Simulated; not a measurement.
**Nudged elastic band of Mg8CuO8 (part 2 of 2)**

The same run, continued: Mg8CuO8 (defect cell, 17 atoms in the cell); DFT PBE, scalar-relativistic, plane waves, PAW, PAW set soft_1, spin-polarised; cutoff 420 eV, 2×2×2 k-mesh, Gaussian smearing of 0.05 eV, collinear spins. The structure derives from an entry of the Crystallography Open Database. One setting was made poor on purpose. It belongs to a series of runs on one base structure; here: band between the two ends.

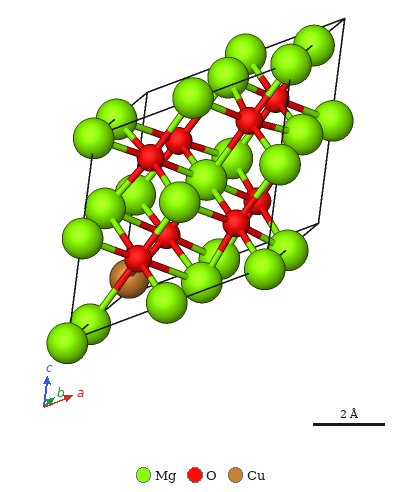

Figure 1. The structure as given in the input (ball-and-stick view of the cell of the calculation, seen slightly off an axis). An atom can appear more than once, as a periodic image.

```
NEB image 1
spin=Collinear: Resta preconditioning applied to the charge; magnetization (m = ρ↑ − ρ↓) channel mixes plain (no charge-response kernel on spin).
NEB image 2
preconditioner: auto → Resta (q_TF=auto, 2.691 Å⁻¹)  ε∞=4.0  [insulator: Δε(μ)=0.235 eV  Ē_g=14.581 eV  σ=0.050 eV  W_gap=0.64  n_scr=58 (ndim 8)  ℏωp=25.5 eV  f_vac=0.000  D(μ)=8.48/eV (n_scr^D=64)  ε∞_Penn≈4.0]
spin=Collinear: Resta preconditio
[...]
  atom   1  Mg    -0.00751968     0.00777726    -0.02605721
  atom   2  O     -0.00163575     0.00160279    -0.00001004
  atom   3  Mg     0.00731816    -0.00750134     0.02632445
  atom   4  O     -0.01414842     0.01405818     0.00001679
  atom   5  Mg    -0.01131072    -0.01135549     0.00033030
  atom   6  O     -0.00249628    -0.00248647    -0.00767645
  atom   7  Mg     0.01131922     0.01129865    -0.00102396
  atom   8  O      0.00249540     0.00249658    -0.00754894
  atom   9  Mg    -0.00660215    -0.00660507    -0.00014971
  atom  10  O      0.00260615     0.00260780     0.00781962
  atom  11  Mg     0.00653804     0.00654668    -0.00009193
  atom  12  O     -0.00251691    -0.00252311     0.00755145
  atom  13  Mg     0.00780576    -0.00754076    -0.02603225
  atom  14  O      0.00157288    -0.00162294    -0.00008209
  atom  15  Mg    -0.00752624     0.00735455     0.02628414
  atom  16  O      0.01406170    -0.01416925     0.00000783
  atom  17  Cu     0.00003921     0.00006258     0.00033789
  max |Σ_I F_I| component: 6.43e-7 eV/Å
--- Band table (eV; the first three rows and the last of 16) ---
  k-point 0 ↑: bands = ["-101.7271", "-64.4023", "-64.3423", "-63.7415", "-63.7395", "-63.7394", "-63.7374", "-63.2111", "-63.2081", "-59.4894", "-59.0246", "-58.9545", "-31.5321", "-31.1365", "-31.0826", "-31.0705", "-31.0207", "-31.0185", "-30.5346", "-30.5335", "-30.5278", "-30.5243", "-30.5064", "-30.5049", "-30.4997", "-30.4995", "-30.4751", "-30.4720", "-30.4704", "-30.4676", "-29.9885", "-29.9876", "-29.9844", "-29.9809", "-29.9748", "-29.9318", "-8.6950", "-7.8704", "-7.7663", "-7.3057", "-7.0920", "-6.9774", "-6.9646", "-6.7529", "3.4125", "4.0325", "4.0923", "4.1054", "4.1308", "4.5132", "4.5860", "6.0592", "6.4423", "6.7591", "6.7826", "6.7831", "7.0924", "7.1157", "7.3301", "7.5113", "7.6396", "7.6455", "7.7985", "7.9879", "8.0189", "8.2435", "8.4989", "8.5260", "8.5474", "8.7769", "9.1051", "9.3384", "9.5260", "12.7315", "15.1325", "15.1951", "15.2654", "15.7229", "16.2726", "16.3885", "17.1227", "17.6081", "17.6902", "17.9653", "20.2936", "20.3299", "20.4539", "20.6136", "20.7039", "21.3617", "21.5377"]
  k-point 1 ↑: bands = ["-101.7271", "-64.4082", "-64.3362", "-63.7405", "-63.7405", "-63.7384", "-63.7384", "-63.2106", "-63.2086", "-59.4895", "-59.0246", "-58.9545", "-31.5172", "-31.1517", "-31.0827", "-31.0704", "-31.0199", "-31.0179", "-30.5346", "-30.5342", "-30.5267", "-30.5254", "-30.5019", "-30.5015", "-30.4893", "-30.4890", "-30.4837", "-30.4835", "-30.4727", "-30.4726", "-29.9876", "-29.9861", "-29.9856", "-29.9840", "-29.9569", "-29.9505", "-8.2667", "-8.2275", "-7.7559", "-7.3291", "-7.1140", "-7.1136", "-6.8734", "-6.8733", "3.8196", "4.3061", "4.7074", "4.8395", "4.8553", "4.9999", "5.4931", "5.7371", "5.8708", "6.3519", "6.3537", "6.5474", "6.7020", "6.7907", "6.8471", "6.9132", "6.9573", "7.4040", "7.4807", "7.5489", "7.5808", "8.0787", "8.1840", "8.2900", "8.3502", "8.5319", "9.0466", "9.3782", "9.6308", "14.4893", "14.5137", "15.8026", "16.7456", "16.7661", "17.4420", "17.4626", "17.5857", "18.0896", "19.2630", "19.4344", "19.5099", "19.5135", "20.1706", "20.5625", "20.7420", "20.7679", "21.0850"]
  k-point 2 ↑: bands = ["-101.7271", "-64.4023", "-64.3423", "-63.7405", "-63.7404", "-63.7384", "-63.7384", "-63.2112", "-63.2081", "-59.4894", "-59.0246", "-58.9545", "-31.5320", "-31.1365", "-31.0820", "-31.0699", "-31.0204", "-31.0181", "-30.5321", "-30.5300", "-30.5281", "-30.5277", "-30.5035", "-30.5026", "-30.4911", "-30.4901", "-30.4855", "-30.4851", "-30.4697", "-30.4697", "-29.9897", "-29.9881", "-29.9848", "-29.9813", "-29.9754", "-29.9318", "-8.2678", "-8.0898", "-7.7426", "-7.5559", "-7.1117", "-7.0854", "-6.8673", "-6.8668", "4.4254", "4.4943", "4.6932", "4.6961", "4.9183", "4.9279", "5.4459", "5.6056", "5.8301", "5.8776", "6.3704", "6.5885", "6.6186", "6.8474", "6.8613", "6.9602", "7.3345", "7.3477", "7.3705", "7.4527", "7.7738", "7.8944", "8.0523", "8.1230", "8.2742", "8.5298", "8.8569", "9.1964", "9.9466", "14.7489", "14.8211", "15.6579", "16.4145", "16.7677", "17.2863", "18.1064", "18.1877", "18.5509", "18.6247", "18.6859", "19.5612", "20.0033", "20.3257", "20.3492", "20.4760", "20.6217", "21.0190"]
  k-point 7 ↓: bands = ["-101.7271", "-64.4082", "-64.3362", "-63.7405", "-63.7405", "-63.7384", "-63.7384", "-63.2106", "-63.2086", "-59.4895", "-59.0246", "-58.9545", "-31.5172", "-31.1517", "-31.0827", "-31.0704", "-31.0199", "-31.0179", "-30.5346", "-30.5342", "-30.5267", "-30.5254", "-30.5019", "-30.5015", "-30.4893", "-30.4891", "-30.4837", "-30.4835", "-30.4727", "-30.4726", "-29.9876", "-29.9861", "-29.9856", "-29.9840", "-29.9569", "-29.9505", "-8.2666", "-8.2276", "-7.7559", "-7.3291", "-7.1142", "-7.1134", "-6.8740", "-6.8728", "3.8196", "4.3062", "4.7078", "4.8391", "4.8549", "5.0002", "5.4932", "5.7373", "5.8707", "6.3517", "6.3537", "6.5470", "6.7017", "6.7901", "6.8471", "6.9130", "6.9577", "7.4042", "7.4806", "7.5498", "7.5807", "8.0791", "8.1842", "8.2897", "8.3500", "8.5323", "9.0466", "9.3782", "9.6307", "14.4892", "14.5137", "15.8024", "16.7450", "16.7666", "17.4415", "17.4633", "17.5854", "18.0904", "19.2629", "19.4345", "19.5099", "19.5133", "20.1709", "20.5622", "20.7429", "20.7680", "21.0839"]
this run last wrote the band of iteration 35 to [file]
--- NEB band (5 images, 35 band iterations, 686 SCF iterations) ---
  forward barrier  = 1.015097 eV
  backward barrier = 1.015758 eV
  lagrangian_above_aufbau_ev (what the smearing adds, to first order; not taken off the barriers): saddle image -0.008833 eV, end points -0.011045 and -0.011221 eV
  climbing image's point = of an order that was not read
  energies are F+E_penalty+E_count in eV, relative to image 0
  image     s (Å)  Δ vs image 0  max|band force component| (eV/Å)     M (μB)  M_abs (μB)
      0    0.0000      0.000000                                 —    +0.0000      0.0000
      1    0.6531      0.382626                          4.274e-2    +0.0000      0.0000
  *   2    1.3117      1.015097                          2.629e-2    +0.0000      0.0000
      3    1.9702      0.383136                          4.289e-2    +0.0000      0.0000
      4    2.6233     -0.000662                                 —    +0.0000      0.0000
  climbing-image geometry (image 2):
  cell:  # Å, volume = 159.5693 Å³
    - [0.0, 4.305, 4.305]
    - [4.305, 0.0, 4.305]
    - [4.305, 4.305, 0.0]
  atoms:
    - { symbol: Mg, position: [-0.007001342280631571, -0.008175661915459896, 0.007757195761260228] }
    - { symbol: O, position: [0.2985463375186514, 0.20166619897363142, 0.2500128665649663] }
    - { symbol: Mg, position: [0.007312337358019147, 0.008308282687986921, 0.4923264826442032] }
    - { symbol: O, position: [0.26660081872792474, 0.2336151878437397, 0.7500583375430903] }
    - { symbol: Mg, position: [0.00020359351395007885, 0.5001231872086305, -0.07351904994851258] }
    - { symbol: O, position: [0.2461278448758386, 0.7460307793559432, 0.25888723080904125] }
    - { symbol: Mg, position: [9.829421665497051e-5, 0.5000211232015129, 0.5736922150946353] }
    - { symbol: O, position: [0.24612452609408353, 0.7460267601481663, 0.7492606641143718] }
    - { symbol: Mg, position: [0.5001611010340168, 5.873195464817238e-5, -0.006274334489571598] }
    - { symbol: O, position: [0.7541927209900168, 0.2540961909798445, 0.24119551756776048] }
    - { symbol: Mg, position: [0.5001577519054692, 5.6433563039193224e-5, 0.5063330482894495] }
    - { symbol: O, position: [0.7541788045570482, 0.2540820154270914, 0.7508425853215186] }
    - { symbol: Mg, position: [0.4919246280443005, 0.4928923185977053, 0.007760125969988985] }
    - { symbol: O, position: [0.7017986465462303, 0.7984179900126036, 0.2500117424936549] }
    - { symbol: Mg, position: [0.5084074898011752, 0.5072113176148085, 0.49232692220201035] }
    - { symbol: O, position: [0.7337030734327227, 0.7665137736959541, 0.7500588607265916] }
    - { symbol: Cu, position: [0.00019613366452903014, 0.5000553056501551, 0.25007755433554313] }
```

**The last band as extended XYZ (Å, eV, eV/Å)**
```
17
Lattice="0.0000 4.3050 4.3050 4.3050 0.0000 4.3050 4.3050 4.3050 0.0000" Properties=species:S:1:pos:R:3:forces:R:3 image=0 energy=-26568.23730
Mg    0.1425   -0.1384    0.1421    0.0248  -0.0250   0.0248
O     2.0673    2.2412    2.0669    0.0266  -0.0256   0.0265
Mg    2.1366    2.1723    0.0183   -0.0167   0.0173   0.0170
O     4.3072    4.3070    2.1529   -0.0218   0.0211   0.0214
Mg    2.0133   -0.1379    2.0129   -0.0257  -0.0257  -0.0257
O     4.3933    2.2418    4.3930   -0.0269  -0.0266  -0.0270
Mg    4.4478    2.2965    2.0122    0.0243   0.0244  -0.0245
O     6.3727    4.2213    4.3919    0.0261   0.0264  -0.0255
Mg    0.0186    2.1723    2.1362    0.0171   0.0174  -0.0168
O     2.1533    4.3070    4.3068    0.0215   0.0213  -0.0219
Mg    2.1363    4.2899    2.1360   -0.0164  -0.0162  -0.0164
O     4.3070    6.4607    4.3065   -0.0204  -0.0207  -0.0204
Mg    2.0127    2.2964    4.4473   -0.0246   0.0245   0.0244
O     4.3923    4.2212    6.3723   -0.0255   0.0265   0.0261
Mg    4.3237    4.2901    4.3233    0.0170  -0.0164   0.0170
O     6.4584    6.4608    6.4580    0.0209  -0.0216   0.0209
Cu    3.2307    1.0799    3.2301   -0.0003  -0.0010   0.0000
17
Lattice="0.0000 4.3050 4.3050 4.3050 0.0000 4.3050 4.3050 4.3050 0.0000" Properties=species:S:1:pos:R:3:forces:R:3 image=1 energy=-26567.85467
Mg    0.0506   -0.0478    0.0219    0.1029  -0.1029   0.0702
O     1.9658    2.3416    2.1078    0.0388  -0.0384  -0.1524
Mg    2.1499    2.1577    0.0921    0.0043  -0.0042   0.0180
O     4.2630    4.3497    2.1497    0.0345  -0.0346  -0.0857
Mg    1.8945   -0.2572    2.0261    0.1066   0.1067  -0.3180
O     4.3329    2.1813    4.3014    0.0249   0.0249  -0.0138
Mg    4.5653    2.4136    2.0254   -0.1071  -0.1070  -0.3178
O     6.4315    4.2798    4.3012   -0.0249  -0.0248  -0.0140
Mg   -0.0118    2.1416    2.1624    0.0182   0.0183  -0.0545
O     2.1337    4.2871    4.3340    0.0129   0.0129  -0.0439
Mg    2.1660    4.3193    2.1623   -0.0182  -0.0182  -0.0544
O     4.3257    6.4790    4.3338   -0.0130  -0.0129  -0.0441
Mg    2.1039    2.2039    4.3269   -0.1029   0.1029   0.0702
O     4.4932    4.1192    6.4129   -0.0383   0.0386  -0.1525
Mg    4.3094    4.3032    4.3970   -0.0042   0.0043   0.0180
O     6.5015    6.4163    6.4547   -0.0346   0.0345  -0.0857
Cu    3.2300    1.0784    2.7582    0.0001  -0.0001   1.1603
17
Lattice="0.0000 4.3050 4.3050 4.3050 0.0000 4.3050 4.3050 4.3050 0.0000" Properties=species:S:1:pos:R:3:forces:R:3 image=2 energy=-26567.22220
Mg   -0.0018    0.0033   -0.0653   -0.0075   0.0078  -0.0261
O     1.9445    2.3615    2.1534   -0.0016   0.0016   0.0000
Mg    2.1552    2.1509    0.0672    0.0073  -0.0075   0.0263
O     4.2347    4.3767    2.1534   -0.0141   0.0141   0.0000
Mg    1.8365   -0.3156    2.1539   -0.0113  -0.0114   0.0003
O     4.3262    2.1741    4.2712   -0.0025  -0.0025  -0.0077
Mg    4.6223    2.4702    2.1530    0.0113   0.0113  -0.0010
O     6.4372    4.2851    4.2712    0.0025   0.0025  -0.0075
Mg   -0.0268    2.1262    2.1534   -0.0066  -0.0066  -0.0001
O     2.1322    4.2851    4.3407    0.0026   0.0026   0.0078
Mg    2.1800    4.3329    2.1534    0.0065   0.0065  -0.0001
O     4.3262    6.4791    4.3406   -0.0025  -0.0025   0.0076
Mg    2.1553    2.1511    4.2396    0.0078  -0.0075  -0.0260
O     4.5135    4.0975    6.4584    0.0016  -0.0016  -0.0001
Mg    4.3030    4.3082    4.3722   -0.0075   0.0074   0.0263
O     6.5288    6.3876    6.4584    0.0141  -0.0142   0.0000
Cu    3.2293    1.0774    2.1536    0.0000   0.0001   0.0003
17
Lattice="0.0000 4.3050 4.3050 4.3050 0.0000 4.3050 4.3050 4.3050 0.0000" Properties=species:S:1:pos:R:3:forces:R:3 image=3 energy=-26567.85416
Mg    0.0035   -0.0036   -0.0902   -0.0046   0.0045  -0.0180
O     1.9648    2.3399    2.1990    0.0388  -0.0385   0.1528
Mg    2.1029    2.2020   -0.0199   -0.1030   0.1030  -0.0700
O     4.2620    4.3480    2.1572    0.0344  -0.0344   0.0858
Mg    1.8934   -0.2591    2.2813    0.1067   0.1067   0.3175
O     4.3246    2.1722    4.2779   -0.0128  -0.0128   0.0436
Mg    4.5643    2.4118    2.2811   -0.1070  -0.1069   0.3183
O     6.4377    4.2853    4.2780    0.0128   0.0129   0.0440
Mg   -0.0128    2.1398    2.1445    0.0183   0.0183   0.0542
O     2.1255    4.2781    4.3106   -0.0247  -0.0247   0.0140
Mg    2.1650    4.3176    2.1445   -0.0183  -0.0182   0.0542
O     4.3319    6.4845    4.3106    0.0249   0.0249   0.0142
Mg    2.1489    2.1561    4.2148    0.0046  -0.0046  -0.0180
O     4.4923    4.1174    6.5040   -0.0384   0.0386   0.1528
Mg    4.3544    4.2554    4.2851    0.1029  -0.1029  -0.0699
O     6.5005    6.4146    6.4622   -0.0344   0.0344   0.0858
Cu    3.2288    1.0764    1.5490   -0.0002  -0.0004  -1.1612
17
Lattice="0.0000 4.3050 4.3050 4.3050 0.0000 4.3050 4.3050 4.3050 0.0000" Properties=species:S:1:pos:R:3:forces:R:3 image=4 energy=-26568.23796
Mg    0.0179   -0.0194   -0.0176   -0.0009   0.0010   0.0009
O     2.0671    2.2365    2.2382   -0.0008   0.0005   0.0008
Mg    2.0098    2.2937   -0.1412    0.0023  -0.0019   0.0020
O     4.3039    4.3047    2.1528   -0.0029   0.0029  -0.0029
Mg    2.0098   -0.1430    2.2955    0.0019   0.0020  -0.0020
O     4.3039    2.1510    4.3064   -0.0032  -0.0032   0.0032
Mg    4.4465    2.2937    2.2955   -0.0020  -0.0019  -0.0023
O     6.4575    4.3047    4.3064    0.0030   0.0030   0.0030
Mg    0.0179    2.1701    2.1718   -0.0009  -0.0009  -0.0010
O     2.0671    4.2193    4.2209   -0.0007  -0.0008  -0.0005
Mg    2.1335    4.2857    2.1718    0.0009   0.0009  -0.0009
O     4.3893    6.5414    4.2210    0.0009   0.0008  -0.0008
Mg    2.1335    2.1701    4.2874    0.0010  -0.0009   0.0009
O     4.3894    4.2193    6.5432    0.0005  -0.0007   0.0007
Mg    4.4465    4.1620    4.1638   -0.0019   0.0023   0.0019
O     6.4575    6.4560    6.4578    0.0030  -0.0030  -0.0030
Cu    3.2282    1.0753    1.0771    0.0000  -0.0001   0.0001
```

This output came from the following input.

**Input file**
```yaml
crystal:
  lattice:
    - [0.0, 4.305, 4.305]
    - [4.305, 0.0, 4.305]
    - [4.305, 4.305, 0.0]
  atoms:
    - { symbol: Mg, position: [-0.01611424, 0.04911489, -0.01602376] }
    - { symbol: O, position: [0.26025938, 0.21986452, 0.26033945] }
    - { symbol: Mg, position: [0.00627001, -0.00202551, 0.49832702] }
    - { symbol: O, position: [0.25002618, 0.25006088, 0.75044168] }
    - { symbol: Mg, position: [-0.01606782, 0.48365045, -0.01597469] }
    - { symbol: O, position: [0.26033185, 0.76009952, 0.26041049] }
    - { symbol: Mg, position: [-0.01616362, 0.48356634, 0.54961334] }
    - { symbol: O, position: [0.26021136, 0.75996968, 0.72034396] }
    - { symbol: Mg, position: [0.49824232, -0.00202216, 0.00634898] }
    - { symbol: O, position: [0.75034872, 0.25006369, 0.25011175] }
    - { symbol: Mg, position: [0.49820872, -0.00204867, 0.49829513] }
    - { symbol: O, position: [0.75032469, 0.25003299, 0.75042147] }
    - { symbol: Mg, position: [0.5494873, 0.4835787, -0.016061] }
    - { symbol: O, position: [0.72022314, 0.75998252, 0.26030411] }
    - { symbol: Mg, position: [0.49822768, 0.50603349, 0.49831562] }
    - { symbol: O, position: [0.75033974, 0.74976775, 0.75043541] }
    - { symbol: Cu, position: [0.1253591, 0.62495363, 0.12549754] }
magnetization:
  spin_polarized: true
basis:
  ecutwfc: 420.0
kpoints:
  mp_grid: { grid: [2, 2, 2] }
hamiltonian:
  xc: pbe
  pseudopotentials: { kind: paw, paw: { folder: soft_1 } }
scf:
  occupations: { method: gaussian, width: 0.05 }
  lower_state_search: "off"
  max_iter: 51
neb:
  images: 3
  f_tol: 0.05
  max_iterations: 48
  order_check: false
  max_displacement: 1.0
  optimiser: fire
  final_atoms:
    - { symbol: Mg, position: [-0.00637684, 0.0022838, 0.00187671] }
    - { symbol: O, position: [0.27962189, 0.24027434, 0.23989301] }
    - { symbol: Mg, position: [0.01656296, -0.04937026, 0.51622774] }
    - { symbol: O, position: [0.25012287, 0.24993652, 0.74980183] }
    - { symbol: Mg, position: [0.01656003, 0.51664677, -0.04978362] }
    - { symbol: O, position: [0.25012448, 0.75020684, 0.24952832] }
    - { symbol: Mg, position: [0.01656244, 0.5166483, 0.51622672] }
    - { symbol: O, position: [0.25012302, 0.75020561, 0.74980211] }
    - { symbol: Mg, position: [0.50220053, 0.00228414, 0.00187694] }
    - { symbol: O, position: [0.74019519, 0.2402739, 0.23989251] }
    - { symbol: Mg, position: [0.50219459, 0.00227774, 0.49331703] }
    - { symbol: O, position: [0.74020692, 0.24028535, 0.77928574] }
    - { symbol: Mg, position: [0.50220185, 0.49370225, 0.0018779] }
    - { symbol: O, position: [0.74019347, 0.77970735, 0.23989058] }
    - { symbol: Mg, position: [0.45054643, 0.51664819, 0.51622645] }
    - { symbol: O, position: [0.74985315, 0.75020565, 0.7498022] }
    - { symbol: Cu, position: [-0.12494197, 0.37514067, 0.37472726] }
```

Run as:
```bash
dft run input.yaml --threads 2 --pin off --max-ram 5120MiB --backend cpu --events-out ev --progress --plain --runs-dir out
```

**Results in brief**

```tsv
quantity	value
outcome	converged
barrier, forward	1.015 eV
barrier, backward	1.016 eV
electrons treated	147
hardware	2 threads of Intel Xeon @ 2.50GHz (Skylake/Cascade Lake), 32 GiB of memory available, shared host
wall time	9.6 min (CPU time 15 min)
peak memory	1 GiB
```

Warnings of the run: spin is on but no starting moments are given. A deliberately poor setting: long steps. The k-point mesh is coarse for a cell of this size, so the results may not be converged. The order of the saddle point was not checked.
